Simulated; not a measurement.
TiRh

```
Rh Ti
1.0
     3.15620    0.00000    0.00000
     0.00000    3.15620    0.00000
     0.00000    0.00000    3.15620
Rh Ti
1 1
Cartesian
  0.0000 0.0000 0.0000
  1.5781 1.5781 1.5781
```

Space group Pm-3m; a cell that goes back to a database of computed crystals (as listed there, or changed since), not necessarily the ambient phase; computed pressure about −7 GPa in this cell.

These are results of Kohn-Sham DFT of a periodic cell, PBE, built-in PAW, not measurements.

### Predict the valence pseudo-density and electron localisation function between the atoms.

Ti–Rh (2.73 Å): the density is about 0.29 e/Å³ at the midpoint; the ELF is about 0.25 at the midpoint (no localised pair shows between them).

### Does the calculation give a band gap?

It is gapless in this calculation (a metal or semimetal).

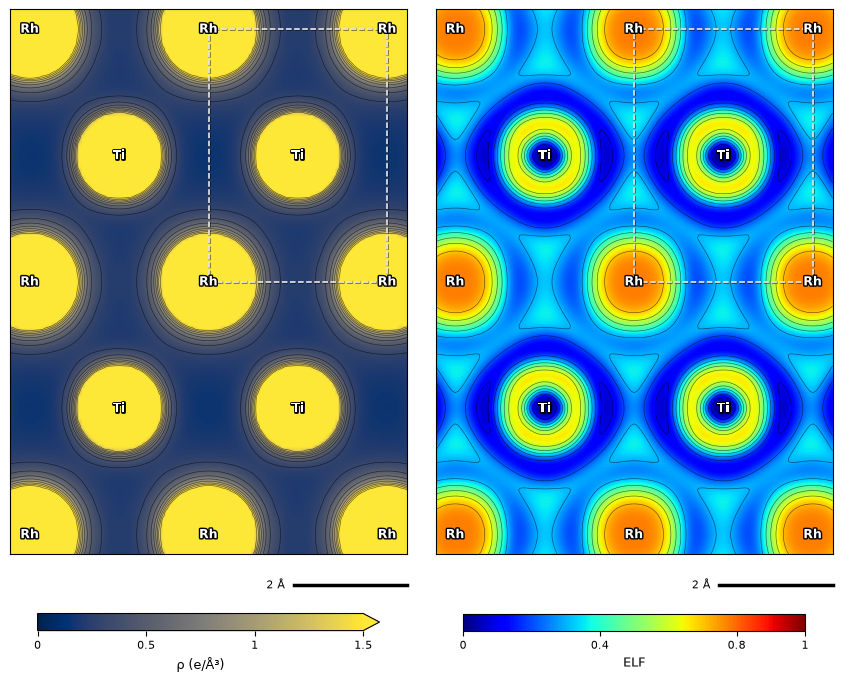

Computed valence pseudo-density and electron localisation function on the (110) plane of the conventional cell, in this order. 

The density is the valence pseudo-density of a PAW calculation; it isn't the true density close to the nuclei.

Cost: the PBE single point behind this (2 atoms in its input) took 0.87 s of wall time on 2 threads of Arm Neoverse V2, with a peak memory of 0.3 GiB. Command: `dft run input.yaml --threads 2 --pin off --max-ram 5120MiB --backend cpu --events-out ev --progress --plain --runs-dir out`. The host was shared, and the program was a development build.
